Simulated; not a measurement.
Given this structure:

```
Zr S
1.0
     3.57465    0.00000    0.00000
    -1.78733    3.09574    0.00000
     0.00000    0.00000    6.87837
Zr S
1 2
Direct
  0.00000 0.00000 0.00000
  0.66667 0.33333 0.78202
  0.33333 0.66667 0.21798
```

> What does this file describe?

Its composition is ZrS₂. Its lattice is primitive hexagonal, its space group P-3m1 (No. 164). Among the common structure types it is cadmium iodide (CdI₂, 1T) type. In the cell are 1 Zr, 2 S, which makes 1 formula unit. The polyhedra are ZrS6 octahedra; they share edges. The Zr atoms are each bonded to six S in an octahedral arrangement at 2.55 Å. Around each S lie three Zr in a trigonal pyramidal arrangement at 2.55 Å. Not all metal-metal contacts are counted. The bonds build ZrS2 layers parallel to (001).

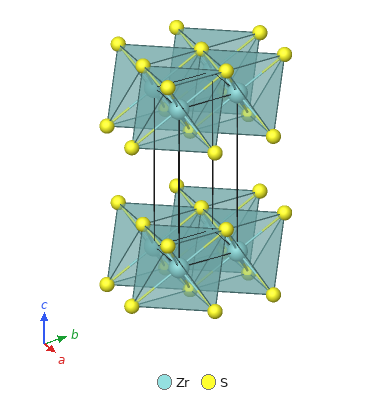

This polyhedral model is shown slightly off an axis. The conventional unit cell is outlined; an atom on or near a face, edge or corner is repeated at each equivalent position. A few atoms beyond the faces are included.

Origin of the cell: a structure listed in the Materials Project. The cell was then strained or its atoms displaced on purpose. It was the input of a calculation with the program.

Run time: the run behind this (3 atoms in its input, 2 SCF iterations) took 5.5 s on one thread of Intel Xeon Platinum 8488C (Sapphire Rapids), with a peak memory of 0.43 GiB. Command: `dft run input.yaml --threads 1 --pin off --max-ram 2560MiB --backend cpu --events-out ev --progress --plain --runs-dir out`. The host was shared, and the program was a development build.
